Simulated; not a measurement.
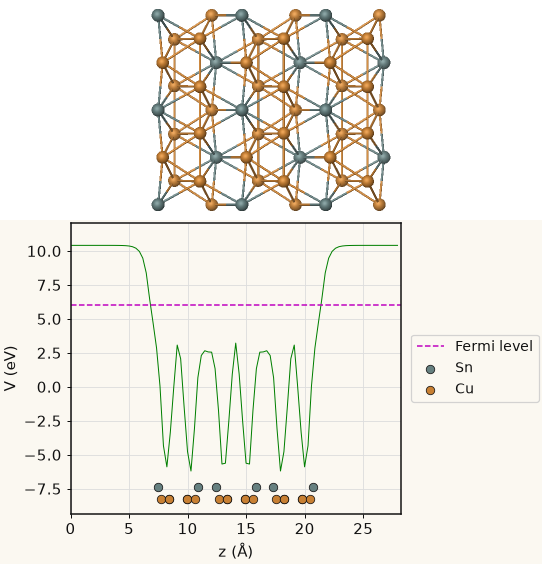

Plane-averaged electrostatic potential energy of an electron across the slab; circles at the bottom mark the heights of the atoms. The structure is drawn too.

System: a (001) slab cut from Cu₃Sn (Pmmn), unrelaxed, ended by Sn planes, 24 atoms in the cell.

```cif
data_structure
_symmetry_space_group_name_H-M 'P 1'
_symmetry_Int_Tables_number 1
_cell_length_a 4.3032
_cell_length_b 5.5440
_cell_length_c 28.2223
_cell_angle_alpha 90.000
_cell_angle_beta 90.000
_cell_angle_gamma 90.000
_cell_volume 673.29
loop_
_atom_site_label
_atom_site_type_symbol
_atom_site_fract_x
_atom_site_fract_y
_atom_site_fract_z
_atom_site_occupancy
Sn1 Sn 0.00000 0.00000 0.26575 1
Cu1 Cu 0.00000 0.50000 0.27517 1
Cu2 Cu 0.50000 0.25424 0.29951 1
Cu3 Cu 0.50000 0.74576 0.29951 1
Cu4 Cu 0.00000 0.75424 0.35271 1
Cu5 Cu 0.00000 0.24576 0.35271 1
Cu6 Cu 0.50000 0.00000 0.37705 1
Sn2 Sn 0.50000 0.50000 0.38647 1
Sn3 Sn 0.00000 0.00000 0.43964 1
Cu7 Cu 0.00000 0.50000 0.44906 1
Cu8 Cu 0.50000 0.25424 0.47340 1
Cu9 Cu 0.50000 0.74576 0.47340 1
Cu10 Cu 0.00000 0.75424 0.52660 1
Cu11 Cu 0.00000 0.24576 0.52660 1
Cu12 Cu 0.50000 0.00000 0.55094 1
Sn4 Sn 0.50000 0.50000 0.56036 1
Sn5 Sn 0.00000 0.00000 0.61353 1
Cu13 Cu 0.00000 0.50000 0.62295 1
Cu14 Cu 0.50000 0.25424 0.64729 1
Cu15 Cu 0.50000 0.74576 0.64729 1
Cu16 Cu 0.00000 0.75424 0.70049 1
Cu17 Cu 0.00000 0.24576 0.70049 1
Cu18 Cu 0.50000 0.00000 0.72483 1
Sn6 Sn 0.50000 0.50000 0.73425 1
```

Level of theory: DFT PBE, scalar-relativistic, plane waves, PAW, no spin polarisation, 8×6×1 k mesh, 420 eV cutoff, Gaussian smearing of 0.1 eV.

Read off the work function of each face.

The work function is 4.41 eV on the top face and 4.40 eV on the bottom face. The two vacuum levels nearly agree, so the slab has next to no dipole along its normal.

How thick are slab and vacuum?

The outermost atoms are 13.2 Å apart, which leaves 15.0 Å of vacuum in a cell 28.2 Å high.

The atoms aren't at rest in this cell (largest force 0.4 eV/Å), so the relaxed material can differ.

The PBE single point behind this (24 atoms in its input) took 64 s (wall time) on 4 threads of AMD EPYC 9R45 (Zen 5), with a peak memory of 4.7 GiB. Command: `dft run input.yaml --threads 4 --pin off --max-ram 10240MiB --backend cpu --events-out ev --progress --plain --runs-dir out`. The host was shared, and the program was a development build.
